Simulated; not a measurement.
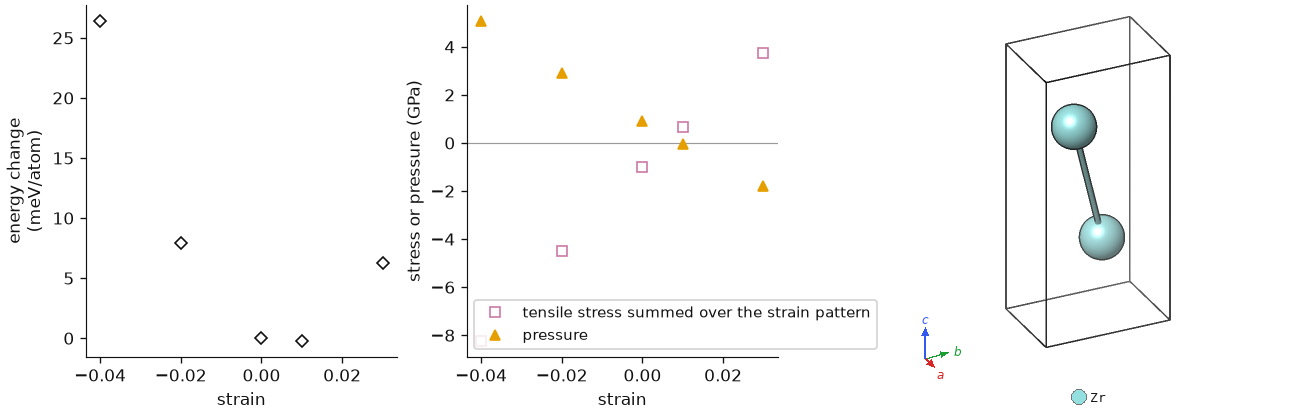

The plot gives the computed energy change, tensile stress summed over the strain pattern and pressure against strain for Zr, space group P6_3/mmc (No. 194). The cell is drawn beside the plot.

The given structure:
```
CELL_PARAMETERS angstrom
3.23200 0.00000 0.00000
-1.61600 2.79899 0.00000
0.00000 0.00000 5.14700
ATOMIC_POSITIONS crystal
Zr 0.33333 0.66667 0.25000
Zr 0.66667 0.33333 0.75000
```

How it was computed, with an electronic-structure code: homogeneous strain of a crystal along one Voigt pattern with engineering shear, fractional coordinates fixed, by plane-wave density functional theory with PAW datasets, free energies less that of the undisturbed cell, pressure positive in compression; scalar-relativistic. Level: r2SCAN, no spin polarisation.

wave cutoff 500 eV; k mesh 18×18×10; occupations Gaussian; smearing width 0.15 eV; k shift (0, 0, 0) (mesh steps); start as given; strain pattern (0, 1, 0, 0, 0, 0) (xx yy zz yz xz xy with engineering shear).

Question: Where is the energy change lowest, and are there other minima?

Answer: The lowest computed point is at strain 0.01 (−0.23 meV/atom), and no other minimum shows among the points.

Question: What does the tensile stress summed over the strain pattern do across the range?

Answer: It rises from −8.2 GPa at strain −0.04 to 3.7 GPa at 0.03, and changes sign near 0.01.

Question: How does the pressure vary with strain?

Answer: It falls from 5.082 GPa at strain −0.04 to −1.808 GPa at 0.03, and changes sign near 0.01.

Note: reference crystal is not relaxed.

Cost: 5 of the runs behind this (r2SCAN single point; inputs of 2 atoms) took 8.2 to 22 s of wall time each (median 20 s), on one thread (processor not recorded). Launch command: `dft run input.yaml --threads 1 --pin off --max-ram 1228MiB --backend cpu --events-out ev --progress --plain --runs-dir out`. The program was a development build.
